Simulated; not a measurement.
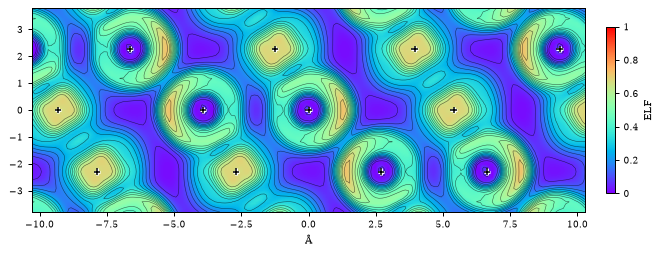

The electron localisation function on a plane through atoms (crosses mark nuclei in the plane).

Theory: DFT, PBEsol, PAW with the program's default frozen-core files, scalar-relativistic; relaxation of cell and atoms.

Candidates:
A. TePt, a = 3.96 Å, b = 3.96 Å, c = 19.88 Å, α = 90.00°, β = 90.00°, γ = 120.00°. Space group R-3m.
B. Sr2NCl, a = 3.85 Å, b = 3.85 Å, c = 20.92 Å, α = 90.00°, β = 90.00°, γ = 120.00°. Space group R-3m.

Which candidate gave the map?

Answer. Candidate A: TePt on the (110) plane of the conventional cell, which holds Te and Pt. Te–Pt (2.60 Å): the ELF is about 0.45 at the midpoint.

Timing: of two timed runs behind this (PBEsol relaxation), the shorter took 72 s of wall time and the longer 2.2 min, on one thread of Arm Neoverse V1 or Arm Neoverse V2. Shared hosts; development build.
